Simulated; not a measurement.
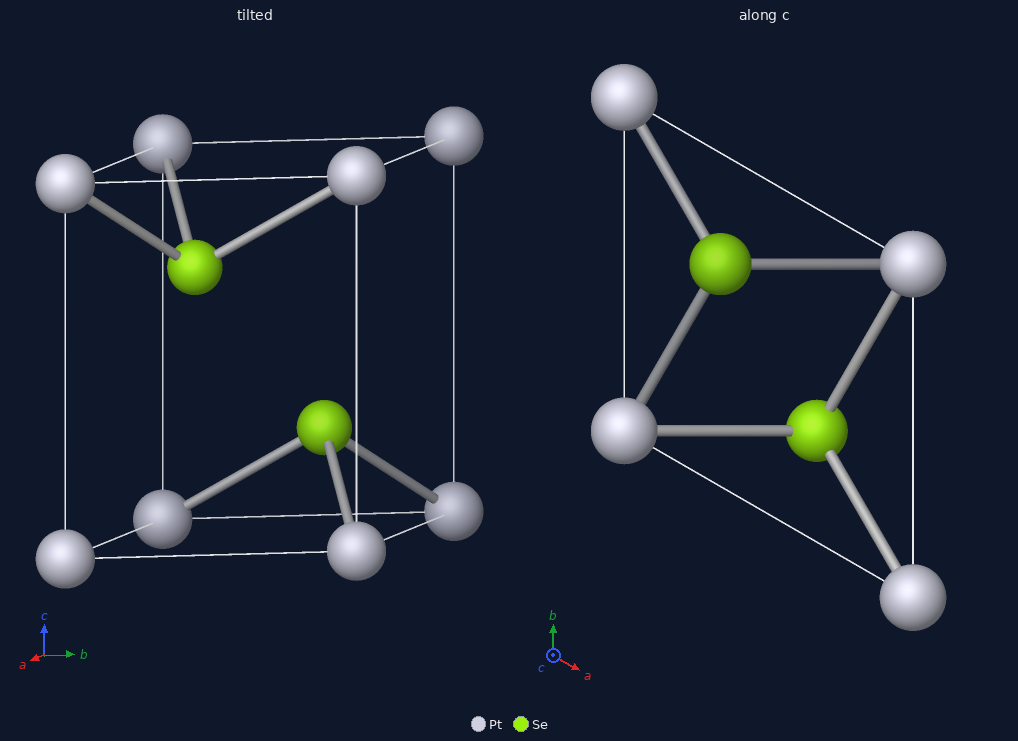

The image is a ball-and-stick drawing of a crystal, viewed slightly off an axis and along the c axis. The wireframe shows the conventional unit cell. Cell: a = 3.77 Å, b = 3.77 Å, c = 4.82 Å, α = 90.00°, β = 90.00°, γ = 120.00°.

The structure was taken from a structure as deposited in the Crystallography Open Database. Earlier steps of the study may have refined or changed the cell and positions. A calculation with the program used it as input.

### What can be read from this drawing?

Its composition is PtSe2. The symmetry is that of P-3m1 (No. 164), on a primitive hexagonal lattice. Type of structure: cadmium iodide (CdI₂, 1T) type. The cell comprises 1 formula unit: 1 Pt, 2 Se. Each Pt atom is coordinated by six Se in a distorted octahedral arrangement at about 2.5 Å. Around each Se lie three Pt in a trigonal pyramidal arrangement at about 2.5 Å. The contacts within bonding distance build PtSe2 layers parallel to (001).

Computational set-up: unnamed code, DFT PBE+D3(BJ), scalar-relativistic, plane waves, PAW, 420 eV cutoff, a 15×15×10 k-point grid, Gaussian smearing of 0.1 eV, no spin polarisation.

### How large a gap does the method give, if there is one?

No gap: in this calculation bands cross the Fermi level.

### List the Bader charges.

Pt +0.07 e; Se -0.03 e.

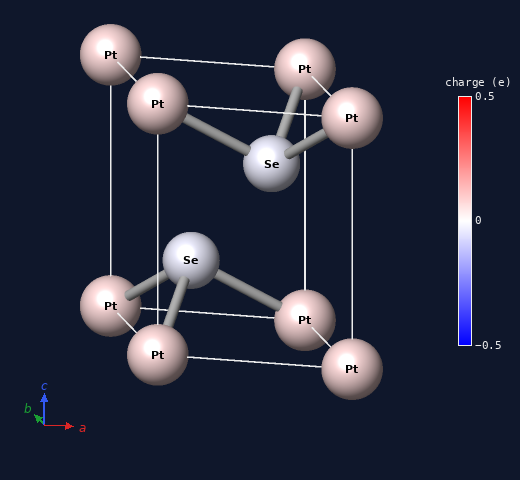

The atoms coloured by those charges. The run's cell of 3 atoms is drawn.

### Is the structure in equilibrium?

Yes. All forces vanish to within 0.01 eV/Å. The pressure is 0.0 GPa, close to zero.

Cost: a run of the PBE+D3(BJ) single point behind this (3 atoms in its input) needed 1.7 min of wall time on one thread of AMD EPYC 7R43 (Zen 3). Launch command: `dft run input.yaml --threads 1 --pin off --max-ram 2560MiB --backend cpu --events-out ev --progress --plain --runs-dir out`. The host was shared, so the time is rough. The program was a development build.
